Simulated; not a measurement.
## MnRh in space group Pm-3m: the states at the Fermi level

The calculation's input:

```yaml
crystal:
  lattice:
    - [3.044, 0.0, 0.0]
    - [0.0, 3.044, 0.0]
    - [0.0, 0.0, 3.044]
  atoms:
    - { symbol: Mn, position: [0.0, 0.0, 0.0], spin: 4.0 }
    - { symbol: Rh, position: [0.5, 0.5, 0.5] }
basis:
  ecutwfc: 420
kpoints:
  mp_grid: { grid: [14, 14, 14] }
hamiltonian:
  xc: pbe
scf:
  occupations: { method: gaussian, width: 0.05 }
output:
  forces: true
  eigenvalues: true
  eigenstates:
    nscf_kmesh: { grid: [34, 34, 34] }
    top_band: c6
    de_dk: true
    localisation: true
  stress: true
  populations: true
checkpoint:
  write: ck
  compress: false
  write_wavefunctions: false
  write_every: 100000
magnetization:
  spin_polarized: true
```

Command:

```sh
dft run input.yaml --threads 1 --pin off --max-ram 3072MiB --backend cpu --events-out ev --progress --plain --runs-dir out
```

Level of theory: DFT PBE, scalar-relativistic, plane waves, PAW; levels and slopes on a dense k mesh at the converged density. Collinear spin polarisation. Mesh 34×34×34, interpolated with the band slopes. Cell and positions as given, without relaxation.

Part 1: The sheets

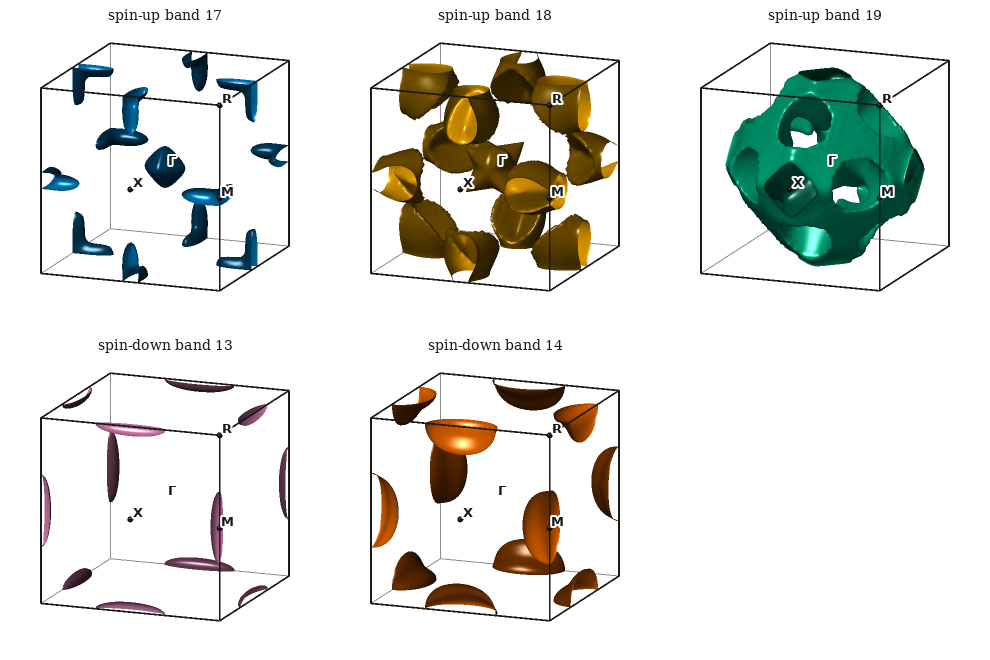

Computed Fermi surface of this crystal. Each panel holds one band. The brighter face of a sheet looks towards empty states.

What does each sheet look like, and where are the electron and hole pockets?

Answer. Five bands cross the Fermi level; this is a three-dimensional metal.

Spin-up band 17: three hole pockets centred at M (each 0.43 % of the zone) and one hole pocket centred at Γ (0.35 % of the zone).
Spin-up band 18: three hole pockets centred at M (each 3.8 % of the zone) and one hole pocket centred at Γ (0.90 % of the zone).
Spin-up band 19: an open electron network that joins neighbouring zones in all directions (19 % of the zone).
Spin-down band 13: three hole pockets centred at M (each 0.23 % of the zone).
Spin-down band 14: three hole pockets centred at M (each 1.4 % of the zone).
A pocket cut by a face of the zone is counted once with the part on the opposite face.

Part 2: The two spins

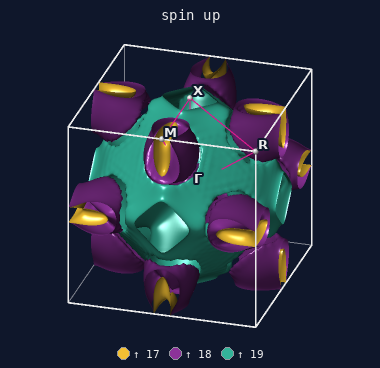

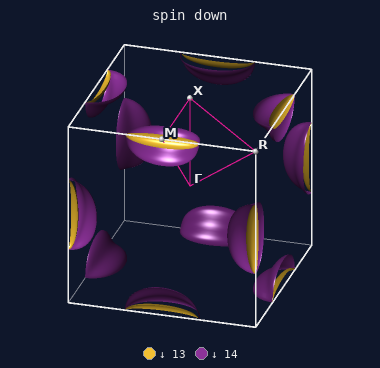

Spin-resolved Fermi surfaces of this crystal; the net moment is 4.1 μB per cell, and spin up is the majority channel.

How do the two spin channels differ at the Fermi level?

Answer. Spin up has three and spin down two bands crossing, with 1.4 and 0.14 states/eV per cell, so (N↑ − N↓)/(N↑ + N↓) = 0.82.

Part 3: Weight on the atoms

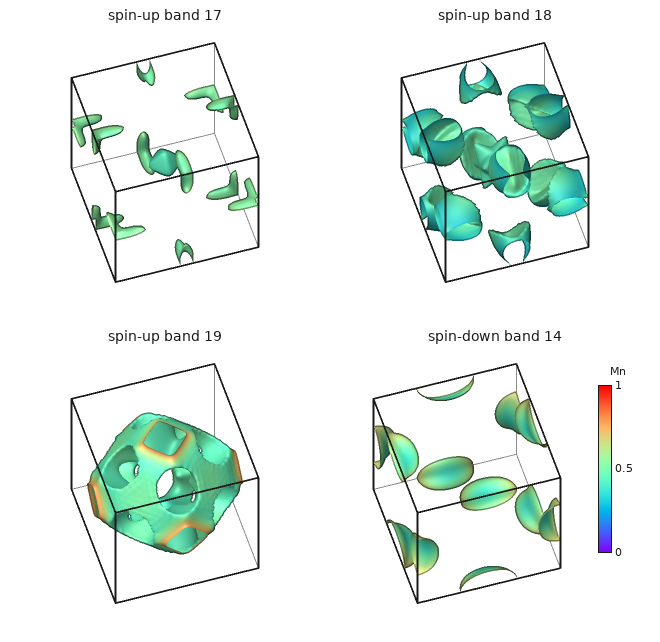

Fermi surface of this crystal (the four sheets of greatest area among five bands), coloured by the weight of the states on Mn (Voronoi cells).

On which elements do the states at the Fermi level lie?

Answer. Spin-up band 17: Mn (51 %) and Rh (49 %). Spin-up band 18: Rh (57 %) and Mn (43 %). Spin-up band 19: Rh (52 %) and Mn (48 %). Spin-down band 14: Mn (56 %) and Rh (44 %).

Part 4: Cuts and bands

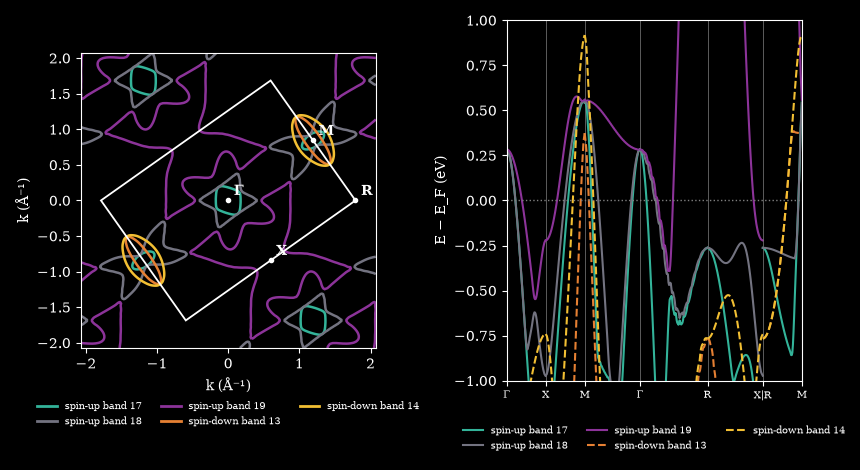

This crystal: cut through the Fermi surface in the plane through Γ, R and M, and the bands that cross the Fermi level.

Give each band's level at the labelled points, in eV from the Fermi level.

Answer.
```tsv
band	Γ	R	M	X
spin-up band 17	+0.28	−0.26	+0.54	below
spin-up band 18	+0.28	−0.26	+0.54	−0.97
spin-up band 19	+0.28	above	+0.56	−0.22
spin-down band 13	below	−0.77	+0.37	below
spin-down band 14	below	−0.77	+0.92	−0.74
```

Negative values are filled states; "above" and "below" lie outside the plotted window.

Part 5: Speeds

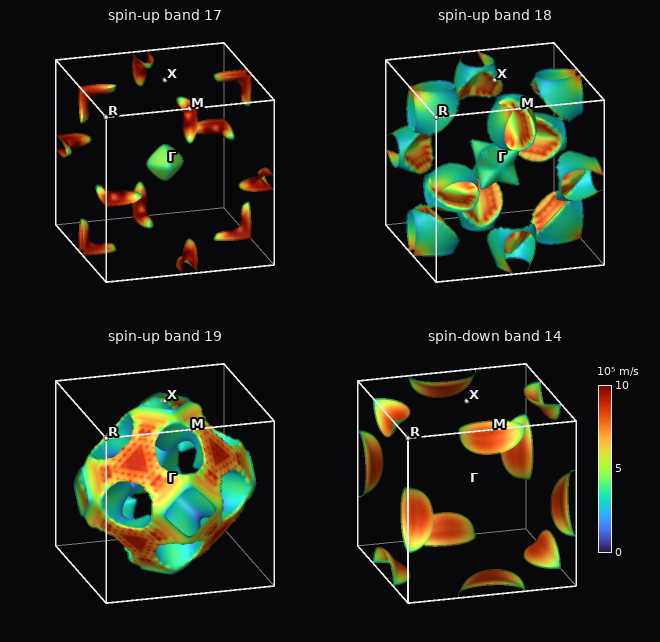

Fermi surface of this crystal (the four sheets of greatest area among five bands), coloured by the Fermi speed.

How fast are the electrons on each sheet?

Answer. Spin-up band 17: 4.0 to 9.8 × 10⁵ m/s over most of the sheet, 6.7 × 10⁵ m/s on average over states. Spin-up band 18: 2.7 to 8.5 × 10⁵ m/s over most of the sheet, 4.2 × 10⁵ m/s on average over states. Spin-up band 19: 2.0 to 9.1 × 10⁵ m/s over most of the sheet, 3.8 × 10⁵ m/s on average over states. Spin-down band 14: 4.0 to 8.5 × 10⁵ m/s over most of the sheet, 6.5 × 10⁵ m/s on average over states.

Which of these bands adds most to the density of states at the Fermi level?

Answer. Spin-up band 19, with 0.77 of 1.5 states/eV per cell.

The run ends with a net moment of 4.1 μB a cell, the order reached from its starting moments, not necessarily the lowest. Spin-orbit coupling is left out; with Rh it can split, shift or remove sheets. Necks and pockets thinner than about two mesh steps aren't resolved, so separate pockets may in truth be joined.

Time for the whole run: 75 s on 1 thread of Arm Neoverse V1, on a shared host, peak memory 0.82 GiB.
